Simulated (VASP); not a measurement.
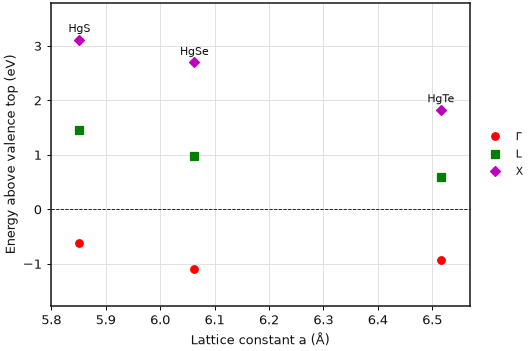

Lowest conduction level at each named k point, counted from the valence-band top at Γ, for three zincblende crystals against the lattice constant, each in its database cell. A negative value at Γ means that the s-like level, then filled, lies under the p-like triplet: the bands are inverted and there is no gap. All by VASP with LDA, without spin-orbit coupling, no moments; potentials: VASP PAW LDA potentials, release 54 (Hg, S) (HgS); VASP PAW LDA potentials, release 64 (Hg, Se) (HgSe); VASP PAW LDA potentials, release 64 (Hg, Te) (HgTe).

Question: How does the value at Γ change from S to Te?

Answer: HgS −0.62, HgSe −1.10 and HgTe −0.93 eV: it doesn't move in one direction down the group.

| compound | a (Å) | k mesh | Γ (eV) | L (eV) | X (eV) |
| --- | --- | --- | --- | --- | --- |
| HgS | 5.852 | 8×8×8 | −0.62 | 1.45 | 3.12 |
| HgSe | 6.063 | 12×12×12 | −1.10 | 0.98 | 2.70 |
| HgTe | 6.516 | 10×10×10 | −0.93 | 0.60 | 1.83 |

Spin-orbit coupling is left out, which matters for Hg, Te and Se. HgSe and HgTe: the cell was derived from a database entry in an earlier step, so it needn't be the measured one. The usual form of HgS is cinnabar. Whether the bands of zincblende HgS are inverted is disputed; GW and measurements point to a positive gap. The cells aren't all at rest for this functional, so they lie at different pressures.

Wall time of the runs with 2 atoms in the input: LDA single point (2 runs), 7.6 to 23 s each on one MPI rank of Intel Xeon Platinum 8488C (Sapphire Rapids); LDA band structure, 64 s on one MPI rank of Intel Xeon 6975P-C (Granite Rapids). Launch command: `mpirun -np 1 vasp_std > vasp.out`. The times give a sense of scale, and aren't a controlled comparison. The hosts were shared with other jobs, which can slow a run.
